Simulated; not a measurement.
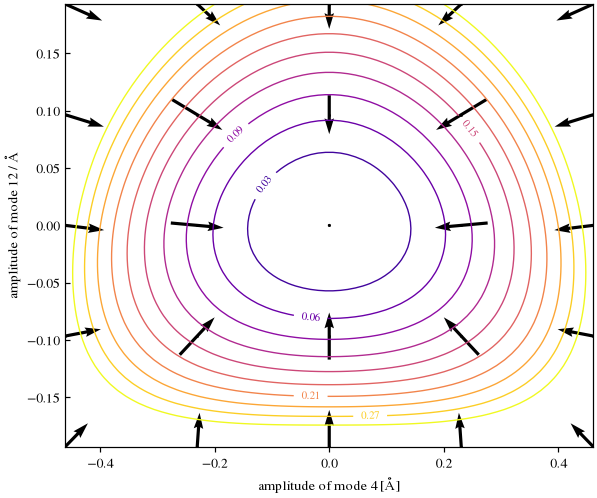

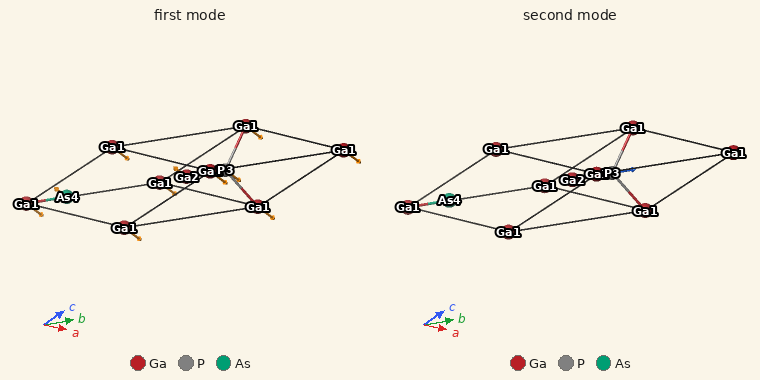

Energy landscape of Ga₂AsP (R3m, No. 160; 4 atoms in the cell). The energy is mapped over two normal modes frozen in (zone-centre modes of the 4-atom cell of this scan). Coordinates scanned: (1) amplitude of mode 4 (69 cm⁻¹), largest displacement; (2) amplitude of mode 12 (338 cm⁻¹), largest displacement. Nothing is relaxed (the cell and all other modes fixed). Grid: 5 × 5 points; 15 points were computed and 10 follow by symmetry. Points are written as (first, second). Energies are in eV per cell, from the lowest grid point. Computed with DFT PBE, scalar-relativistic, plane waves, PAW. Settings: cutoff 420 eV, k-mesh 9×9×9, gaussian smearing 0.05 eV, no spin polarisation.

Drawn: contour lines labelled in eV (none above 0.3), dots at the grid points, arrows along the force (downhill), their lengths compressed. Between grid points the surface is interpolated. The second picture is the structure at the lowest point

**What does the map say about the system?**

The lowest grid point is at (0.00 Å, 0.000 Å). No other kind of well shows on this grid. The highest grid point, (−0.46 Å, 0.193 Å), lies 0.591 eV above the lowest.

Grid values (eV):

| second ↓, first → | −0.46 | −0.23 | 0.00 | 0.23 | 0.46 |
| --- | --- | --- | --- | --- | --- |
| 0.193 | 0.591 | 0.322 | 0.232 | 0.322 | 0.591 |
| 0.097 | 0.427 | 0.154 | 0.066 | 0.154 | 0.427 |
| 0.000 | 0.332 | 0.078 | 0.000 | 0.078 | 0.332 |
| −0.097 | 0.337 | 0.137 | 0.085 | 0.137 | 0.337 |
| −0.193 | 0.482 | 0.390 | 0.387 | 0.390 | 0.482 |

The whole map (15 points run) took 10 min on 1 thread of Intel(R) Xeon(R) Platinum 8488C (Sapphire Rapids), with other jobs on the host.

PAW datasets: the set soft_1.
